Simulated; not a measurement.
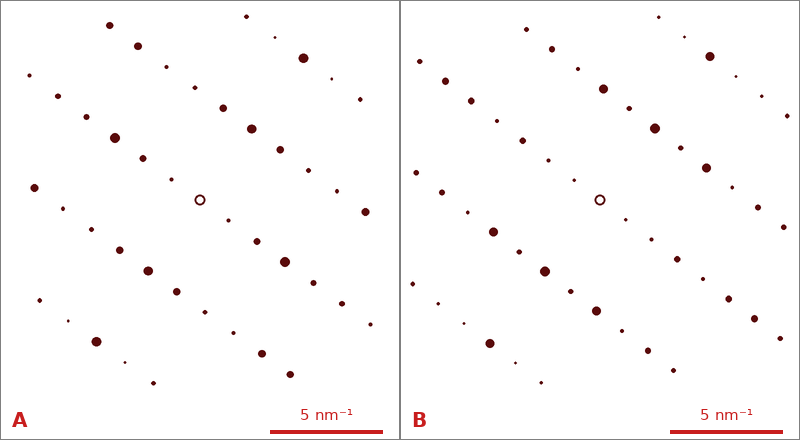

Kinematic electron diffraction patterns (300 kV, B = 0.5 Å², same scale, each along a low-index zone) of two structures of composition Si3Mo5, each relaxed at zero pressure with the program, DFT PBE, scalar-relativistic, plane waves, PAW.

The structures (standard cells):
1. I4/mcm (No. 140), a = 9.682 Å, c = 4.919 Å, 32 atoms; started from a database entry (measured or computed)
2. P6_3/mcm (No. 193), a = 7.298 Å, c = 5.065 Å (hexagonal axes), 16 atoms; started from a database entry (measured or computed)

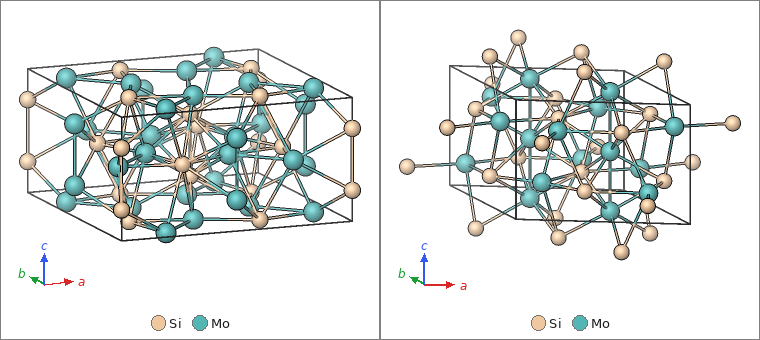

Drawings of the structures 1 to 2, from left to right (each may span several cells).

**Which pattern belongs to which structure, and along which zone?**

A is structure 2 along [100] or an equivalent direction: rectangular net of 0 1 0 (weak) at d = 6.32 Å and 0 0 2 at d = 2.53 Å, 90.0° apart (some points of this net are extinct or too weak to see). B is structure 1 along [110] or an equivalent direction: rectangular net of 1 -1 0 (weak) at d = 6.85 Å and 0 0 2 at d = 2.46 Å, 90.0° apart.

**Rank the structures by their computed energy.**

Structure 1 (I4/mcm, 14.41 Å³ an atom) is the lowest of these; structure 2 (P6_3/mcm, 14.60 Å³ an atom) lies about 91 meV an atom higher. These are static energies at 0 K; other structures, not shown, may lie lower still.

Cost: of two timed runs behind this (PBE cell relaxation; inputs of 16 atoms), the shorter took 2.5 min of wall time and the longer 3.6 min, on one thread of Intel Xeon 6975P-C (Granite Rapids). Launch command: `dft run input.yaml --threads 1 --pin off --max-ram 2560MiB --backend cpu --events-out ev --progress --plain --runs-dir out`. The hosts were shared, and the program was a development build.
